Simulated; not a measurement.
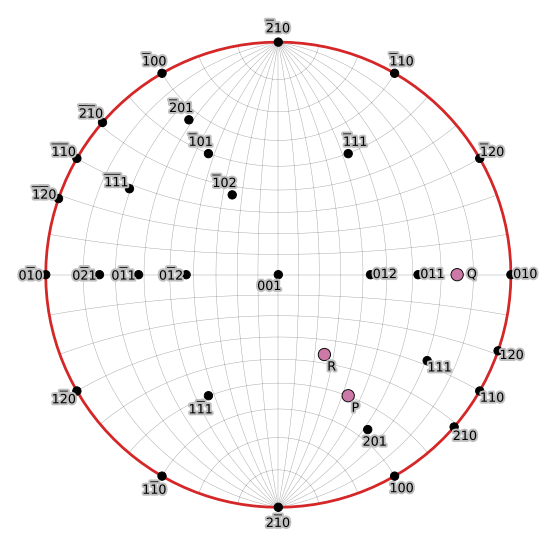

For GaN, the end point of a relaxation with the program, DFT PBE, scalar-relativistic, plane waves, PAW; the starting structure was generated, so it need not be a known form of this composition: stereographic projection of plane normals (upper hemisphere) centred on (0 0 1). All values are computed from the atomic coordinates in the standard setting (tolerance 0.002 Å).

a = 3.218 Å, b = 3.218 Å, c = 5.242 Å, α = 90.00°, β = 90.00°, γ = 120.00°.

> Index the poles marked P, Q, R.

P is (1 0 1), in four indices (1 0 −1 1), 62.0° from the centre; Q is (0 2 1), in four indices (0 2 −2 1), 75.1° from the centre; R is (1 0 2), in four indices (1 0 −1 2), 43.2° from the centre.

> Which zone does the coloured great circle trace?

The zone [0 0 1]: its poles satisfy l = 0.

> What is the angle between the normals of (1 0 2) and (1 1 1), and what are their d_hkl = 1/|g|?

38.7°; d = 1.909 Å and 1.538 Å.

Time and hardware: the PBE cell relaxation behind this (4 atoms in its input) took 22 s of wall time on one thread of Intel Xeon Platinum 8259CL (Skylake/Cascade Lake), with a peak memory of 0.45 GiB. The host was shared with other jobs. The program was a development build.
